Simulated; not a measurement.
# SnS (Cmcm): convergence with scf exx energy threshold

Aim: find how far scf exx energy threshold must go before the results for SnS settle, at PBE0. This setting moves, with any that are tied to it; all else stays.

Program: an electronic-structure code. These are calculated values, not measurements. Logs are shortened: lines on timing, memory, paths and dates and some standing lists are left out, and cuts for length are marked.

## 1. The structure

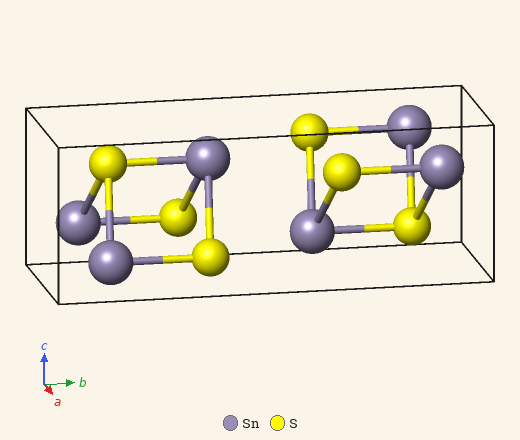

The structure, seen slightly off an axis (tin purple, sulfur yellow).

Measurements of this composition are mostly on another form, of space group No. 62.

## 2. With scf exx energy threshold 0.01

File input.yaml:

```yaml
crystal:
  lattice:
    - [2.074, -5.74, 0.0]
    - [2.074, 5.74, 0.0]
    - [0.0, 0.0, 4.177]
  atoms:
    - { symbol: Sn, position: [0.12, 0.88, 0.75] }
    - { symbol: Sn, position: [0.88, 0.12, 0.25] }
    - { symbol: S, position: [0.349, 0.651, 0.75] }
    - { symbol: S, position: [0.651, 0.349, 0.25] }
hamiltonian:
  xc: pbe0
  pseudopotentials: { kind: paw }
kpoints:
  mp_grid: { grid: [4, 4, 4] }
scf:
  occupations: { method: fermi_dirac, width: 0.1 }
  exx: { energy_threshold: 0.01 }
output:
  forces: true
  stress: true
  eigenvalues: true
```

Potentials or basis: built-in PAW.

Run with:

```sh
> dft run input.yaml --threads 2 --pin off --max-ram 5632MiB --backend cpu --events-out ev --progress --plain --runs-dir out
```

Run time: 98 s. Hardware: 2 threads of Intel Xeon at 2.50GHz (Skylake/Cascade Lake), shared host; peak memory 1.8 GiB.

Results:

```
Free energy            : -13862.2071 eV
Pressure               : -3.0 GPa
Largest force          : 0.731 eV/Å
Band gap on the k mesh : 1.85 eV, indirect (least direct gap 2.38 eV)
```

## 3. With scf exx energy threshold 0.001

Edit input.yaml of step 2 so:

```diff
@@ -17,3 +17,3 @@
   occupations: { method: fermi_dirac, width: 0.1 }
-  exx: { energy_threshold: 0.01 }
+  exx: { energy_threshold: 0.001 }
 output:
```

Potentials or basis: built-in PAW.

Run with:

```sh
> dft run input.yaml --threads 2 --pin off --max-ram 5632MiB --backend cpu --events-out ev --progress --plain --runs-dir out
```

It took 98 s on 2 threads of Intel Xeon at 2.50GHz (Skylake/Cascade Lake), shared host; peak memory 1.8 GiB.

Results:

| Item | Value |
| --- | --- |
| Free energy | -13862.2071 eV |
| Pressure | -3.0 GPa |
| Largest force | 0.731 eV/Å |
| Band gap on the k mesh | 1.85 eV, indirect (least direct gap 2.38 eV) |

## 4. With scf exx energy threshold 0.0001

Edit input.yaml of step 3 so:

```diff
@@ -17,3 +17,3 @@
   occupations: { method: fermi_dirac, width: 0.1 }
-  exx: { energy_threshold: 0.001 }
+  exx: { energy_threshold: 0.0001 }
 output:
```

Run with:

```sh
> dft run input.yaml --threads 2 --pin off --max-ram 5632MiB --backend cpu --events-out ev --progress --plain --runs-dir out
```

Wall time 98 s (2 threads of Intel Xeon at 2.50GHz (Skylake/Cascade Lake), shared host); peak memory 1.8 GiB.

Results:

```yaml
Free_energy: -13862.2071 eV
Pressure: -3.0 GPa
Largest_force: 0.731 eV/Å
Band_gap_on_the_k_mesh: 1.85 eV, indirect (least direct gap 2.38 eV)
```

## 5. With scf exx energy threshold 1e-05

Edit input.yaml of step 4 so:

```diff
@@ -17,3 +17,3 @@
   occupations: { method: fermi_dirac, width: 0.1 }
-  exx: { energy_threshold: 0.0001 }
+  exx: { energy_threshold: 1.0e-05 }
 output:
```

Run with:

```sh
> dft run input.yaml --threads 2 --pin off --max-ram 5632MiB --backend cpu --events-out ev --progress --plain --runs-dir out
```

Wall time 91 s (2 threads of Intel Xeon at 2.50GHz (Skylake/Cascade Lake), shared host); peak memory 1.8 GiB.

It converged, with:

```
Free energy            : -13862.2071 eV
Pressure               : -3.0 GPa
Largest force          : 0.731 eV/Å
Band gap on the k mesh : 1.85 eV, indirect (least direct gap 2.38 eV)
```

## 6. With scf exx energy threshold 1e-06

Edit input.yaml of step 5 so:

```diff
@@ -17,3 +17,3 @@
   occupations: { method: fermi_dirac, width: 0.1 }
-  exx: { energy_threshold: 1.0e-05 }
+  exx: { energy_threshold: 1.0e-06 }
 output:
```

Potentials or basis: built-in PAW.

Run with:

```sh
> dft run input.yaml --threads 2 --pin off --max-ram 5632MiB --backend cpu --events-out ev --progress --plain --runs-dir out
```

It took 100 s on 2 threads of Intel Xeon at 2.50GHz (Skylake/Cascade Lake), shared host; peak memory 1.8 GiB.

Results (log left out):

```
Free energy            : -13862.2071 eV
Pressure               : -3.0 GPa
Largest force          : 0.731 eV/Å
Band gap on the k mesh : 1.85 eV, indirect (least direct gap 2.38 eV)
```

## 7. With scf exx energy threshold 1e-07

Edit input.yaml of step 6 so:

```diff
@@ -17,3 +17,3 @@
   occupations: { method: fermi_dirac, width: 0.1 }
-  exx: { energy_threshold: 1.0e-06 }
+  exx: { energy_threshold: 1.0e-07 }
 output:
```

Potentials or basis: built-in PAW.

Run with:

```sh
> dft run input.yaml --threads 2 --pin off --max-ram 5632MiB --backend cpu --events-out ev --progress --plain --runs-dir out
```

What it wrote:

```text
Warning: output.stress: scf.convergence.dr2_threshold = 1e-7 eV (the SCF's general default) is looser than the 4e-10 eV advised for a printed stress (1e-10 eV for each atom of the cell: 4). What an SCF threshold leaves in a stress goes as its square root, and in the free energy as the threshold itself, and one threshold admits the most on a small cell: of the crystals measured, under no hybrid functional and no lock of the moments, on runs that ended without the residual-converged pass, on stresses that held no estimate of that error, the worst erred by over 100 MPa in a component at 1e-7 eV an atom and by under 5 at 1e-10. Set scf.convergence.dr2_threshold to 4e-10 eV or tighter. The threshold is an SCF's pass mark: one that does not reach it within its budget of iterations ends unconverged, or closes short of it on a stop that the run arms, and scf.convergence.dr2_threshold's page says what that costs each kind of run
Warning: output.stress: scf.exx.energy_threshold = 1e-7 eV is looser than the 4e-8 eV advised for a stress under a hybrid functional (1e-8 eV for each atom of the cell: 4). Every SCF of the exchange loop can meet its threshold on dr2 while the loop round them stops early: no threshold on dr2 bounds what that leaves in the stress. Set scf.exx.energy_threshold to 4e-8 eV or tighter. The threshold is the loop's pass mark: a loop that does not reach it within its budget of cycles ends unconverged, and scf.exx.energy_threshold's page has the law
Warning: RAYON_NUM_THREADS=2 ignored (pool sized by the plan → 2); use --threads N
Engine: dft, x86_64-unknown-linux-gnu
Pseudopotentials: kind: paw
Pseudopotential: Sn, paw, valence charge 14, recommended cutoff 420 eV (normal), Sn.paw
Pseudopotential: S, paw, valence charge 6, recommended cutoff 420 eV (normal), S.paw
Functional definition: PBE0
  parameter a = 0.25
  parameter kappa = 0.804
  parameter beta = 0.06672455060314922
  exchange = (1 - a)*pbe_x(kappa = kappa, mu = beta*pi^2/3) + a*exact_x
  correlation = pbe_c(beta = beta)
Crystal: 4 atoms, lattice volume = 99.452 Å³
Basis set: ecut = 420 eV, 1941 PW (Γ), exchange–correlation on 90×90×60 points (8 copies of the dense FFT grid, shifted against one another)
Bands: 24, of which v1, the nominal top of the filled ones, is band 20 counted from 1 (19 counted from 0)
Symmetry: 8 space group operations
Space group: Cmcm (ITA 63), of the structure as read, at distance tolerance 4.6e-5 Å
k-points: 21 of 64
Non-local potential: Sn, projectors of the file, l = 0: 2, l = 1: 2, l = 2: 2, l = 3: 2
Non-local potential: S, projectors of the file, l = 0: 2, l = 1: 2, l = 2: 2
PAW form: soft (Blöchl's): semilocal exchange-correlation on the pseudo side does not see the compensation charge
PAW frozen core: Sn, regenerated for the run's functional, and the local potential with it (the file was generated under x = pbe(κ = 0.804, μ = 0.2195149727645171), c = pbe(β = 0.06672455060314922))
PAW frozen core: S, regenerated for the run's functional, and the local potential with it (the file was generated under x = pbe(κ = 0.804, μ = 0.2195149727645171), c = pbe(β = 0.06672455060314922))
PAW one-centre angular grid: Sn, 590 points (default); XC on 64 Gauss nodes
PAW one-centre angular grid: S, 110 points (default); XC on 64 Gauss nodes
Initial density: superposition of atomic densities (neutral atoms: chi_scale 0, normalization atom), corrected by the library's trained network
Initial wavefunctions: pseudopotential atomic-orbital guess
Functional: x = pbe(κ = 0.804, μ = 0.2195149727645171), c = pbe(β = 0.06672455060314922), warm-up for x = 0.75 pbe(κ = 0.804, μ = 0.2195149727645171) + 0.25 exact, c = pbe(β = 0.06672455060314922)
SCF iter   1: F=—  HF=-13854.274168 eV  |F-HF|=—  |Δ(HF+E_count)|=         —  Δρ=1.67e-3  dr2=3.45e-3  ethr=1.77e-3  ⟨swp⟩=8.1  Hψ=2202  notcnv=1
preconditioner: auto → none  [insulator: Δε(μ)=0.817 eV  Ē_g=16.060 eV  σ=0.100 eV  W_gap=0.96  n_scr=26 (ndim 8)  ℏωp=23.5 eV  f_vac=0.000  D(μ)=0.02/eV (n_scr^D=0)]
SCF iter   2: F=—  HF=-13854.275518 eV  |F-HF|=—  |Δ(HF+E_count)|=   1.35e-3  Δρ=7.90e-4  dr2=7.38e-4  ethr=8.63e-6  ⟨swp⟩=5.0  Hψ=1556  notcnv=0  defer=3
SCF iter   3: F=—  HF=-13854.275612 eV  |F-HF|=—  |Δ(HF+E_count)|=   9.44e-5  Δρ=3.58e-4  dr2=2.05e-4  ethr=1.85e-6  ⟨swp⟩=4.0  Hψ=1374  notcnv=0  defer=2
[... 33 lines left out ...]
SCF iter   2: F=-13862.207069 eV  HF=-13862.207069 eV  |F-HF|=1.35e-10  |Δ(HF+E_count)|=   2.33e-9  Δρ=4.17e-7  dr2=1.09e-9  ethr=1.71e-11  ⟨swp⟩=3.5  Hψ=1279  notcnv=0
SCF 4 converged in 2 iterations: F = -13862.207069 eV  dr2 = 1.09e-9
  Residual-converged pass: ⟨swp⟩=4.0  Hψ=1315  notcnv=0  max |occ|·‖R‖ = 7.2e-7 eV (tolerance 7.3e-7 eV)  dr2=1.07e-9  dr2_onsite=6.21e-12  max |Δocc| = 2.2e-15
hybrid outer 3: dexx = +4.095e-9 eV, tail = 2.34e-9 eV, Δε = 2.84e-5 eV (about 5.11e-6 eV left of the loop's levels), ΔF = 3.30e-4 eV/Å (tail 5.72e-4)
hybrid SCF converged: 3 outer / 15 inner (+4 warm-up), last move |dexx| = 4.09e-9 eV, tail = 2.34e-9 eV
Stability not checked: this state was not tested for a lower state beside it, because the functional holds exact exchange (a hybrid, or Hartree-Fock), whose exchange loop this test does not read (fock_operator; see scf.lower_state_search)
Free energy (F): -13862.207069 eV
Frozen-core exchange: fock
Harris-Foulkes:  -13862.207069 eV  (|F-HF|=1.35e-10)
Internal energy: -13862.207056 eV  (E = F + TS)
E sigma→0 (E₀):  -13862.207063 eV
Entropy (-TS):   -0.000013 eV (-0.003 meV/atom)
Fermi energy:    8.101944 eV
--- Per-component energies (eV) ---
  E_band       = -299.828051
  E_kinetic    = 578.947246
  E_local      = -2165.107078  (includes V_loc(G=0)·N_el)
  E_nonlocal   = -10.971505
  E_hartree    = 1229.382017
  E_xc         = -734.951513
  E_vxc        = -283.069770  (∫ρ·V_xc dr)
  E_exx        = -110.953053  (= α·E_x^exact, valence–valence)
  E_paw        = -9589.361258  (= ΣΔE_a)
  E_vpaw       = -656.485159  (= ΣTr[D̂ρ^β])
  E_aug_tail   = 0.000002  (compensation charges beyond the density's cutoff)
  E_ewald      = -3059.561584
  E_core_change = 0.369669  (= ΣΔE_core)
  E_smearing   = -0.000013  (= −TS)
  E_closure    = -0.000000  (closes the sum)
  Σ components = -13862.207069   (vs F -13862.207069, Δ=0.00e0)
--- Forces (eV/Å), atoms counted from 1 ---
  atom   1  Sn     0.00000000    -0.73090501     0.00000000
  atom   2  Sn     0.00000000     0.73090501     0.00000000
  atom   3  S      0.00000000     0.26849100     0.00000000
  atom   4  S      0.00000000    -0.26849100     0.00000000
  max |Σ_I F_I| component: 0.00e0 eV/Å
--- Stress (GPa, compression-positive) ---
       -3.352070       0.000000       0.000000
        0.000000      -2.488867       0.000000
        0.000000       0.000000      -3.218246
  P = ⅓ Tr σ = -3.0197 GPa (-30.197 kbar)
--- Band table (eV; the first three rows and the last of 21) ---
  k-point 0: bands = ["-16.3753", "-16.3745", "-16.3622", "-16.3564", "-16.3385", "-16.3254", "-16.2979", "-16.2945", "-16.2863", "-16.2507", "-7.8540", "-6.0063", "0.7855", "0.9500", "2.2156", "3.2059", "3.6741", "4.6202", "5.1375", "6.5317", "12.3089", "12.5708", "12.6662", "13.0465"]
  k-point 1: bands = ["-16.3706", "-16.3677", "-16.3665", "-16.3636", "-16.3383", "-16.3098", "-16.3014", "-16.2914", "-16.2856", "-16.2616", "-7.5011", "-6.0956", "-0.2469", "0.5841", "2.0008", "3.9600", "4.1390", "4.9645", "5.9204", "6.2509", "10.9619", "11.1383", "11.4493", "12.4432"]
  k-point 2: bands = ["-16.3717", "-16.3717", "-16.3647", "-16.3647", "-16.3178", "-16.3178", "-16.2869", "-16.2869", "-16.2846", "-16.2846", "-6.6734", "-6.6734", "-0.5187", "-0.5187", "3.1451", "3.1451", "5.0443", "5.0443", "6.7698", "6.7698", "9.5780", "9.5780", "10.4450", "10.4450"]
  k-point 20: bands = ["-16.3691", "-16.3691", "-16.3641", "-16.3641", "-16.3282", "-16.3282", "-16.2894", "-16.2894", "-16.2736", "-16.2736", "-6.6068", "-6.6068", "-1.2430", "-1.2430", "4.9211", "4.9211", "5.1451", "5.1451", "6.1322", "6.1322", "10.2607", "10.2607", "11.0437", "11.0437"]
```

It took 2.4 min on 2 threads of Intel Xeon at 2.50GHz (Skylake/Cascade Lake), shared host; peak memory 1.8 GiB.

What came out:

```
Free energy            : -13862.2071 eV
Pressure               : -3.0 GPa
Largest force          : 0.731 eV/Å
Band gap on the k mesh : 1.85 eV, indirect (least direct gap 2.38 eV)
```

## 8. The series at a glance

| scf exx energy threshold | energy less the tightest run, at zero smearing (meV/atom) | SCF cycles | CPU time (s) | peak memory (GiB) |
| --- | --- | --- | --- | --- |
| 0.01 | 0.00 | 19 | 190 | 1.8 |
| 0.001 | 0.00 | 19 | 190 | 1.8 |
| 0.0001 | 0.00 | 19 | 190 | 1.8 |
| 1e-05 | 0.00 | 19 | 170 | 1.8 |
| 1e-06 | 0.00 | 19 | 190 | 1.8 |
| 1e-07 | 0.00 | 19 | 200 | 1.8 |

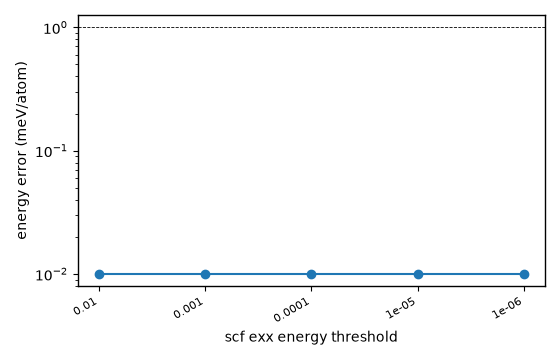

Size of the energy error against the tightest run, which is left out; errors under 0.01 meV/atom are drawn at 0.01, and the dashed line marks 1 meV/atom.

Against the tightest run, the energy stays within 1 meV/atom from 0.01 on. The tightest run that finished is the yardstick and may itself not be fully converged.

Caveats: spin-orbit coupling is left out, which moves the levels of the heavy elements; the cell was measured hot, at 905 K; the thresholds are loose for stress.
